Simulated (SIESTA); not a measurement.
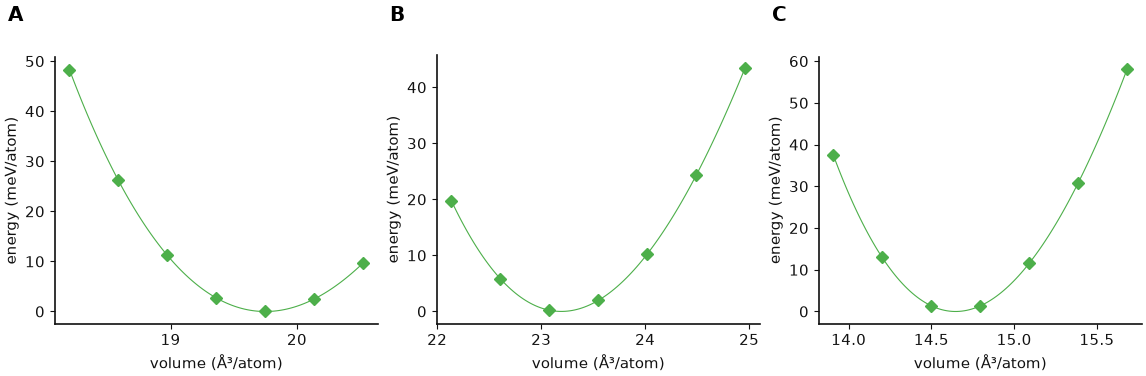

Each panel shows the energy against volume for one of these solids: TePtSe, P3m1 (No. 156); TiPt₃, Pm-3m (No. 221); ZnSO₄, F-43m (No. 216).

Calculation (SIESTA 5.4.2): DFT in numerical atomic orbitals with pseudopotentials, no spin polarisation; energies at scaled volumes of the given cell, shape and fractions fixed, counted from the fit's minimum, third-order Birch-Murnaghan fit. Level: LDA.

Q: Which panel belongs to which solid?

A: A is ZnSO₄ (energy from 0.00 meV/atom to 48.31 meV/atom, V0 19.75 Å³/atom, B0 110 GPa); B is TePtSe (energy from 0.22 meV/atom to 43.52 meV/atom, V0 23.19 Å³/atom, B0 120 GPa); C is TiPt₃ (energy from 1.32 meV/atom to 58.11 meV/atom, V0 14.65 Å³/atom, B0 291 GPa).

For TePtSe, limits of the calculation: mulliken charges of long orbitals; short basis over semicore shells; spin-orbit coupling left out, heavy elements; the atomic fractions, and in a volume scan the shape, are frozen while scaling, which makes layered, chain and framework solids too stiff.

For TiPt₃, limits of the calculation: mulliken charges of long orbitals; short basis over semicore shells; spin-orbit coupling left out, heavy elements.

For ZnSO₄, limits of the calculation: mulliken charges of long orbitals; short basis over semicore shells; valence orbitals made in semicore potential; the atomic fractions, and in a volume scan the shape, are frozen while scaling, which makes layered, chain and framework solids too stiff.

Time and hardware: 3 timed runs behind this (LDA equation of state; inputs of 3 to 6 atoms) took 3.1 to 21 min of wall time each, on one thread of Arm Neoverse V1 or Arm Neoverse V2. The hosts were shared, so the times are rough.
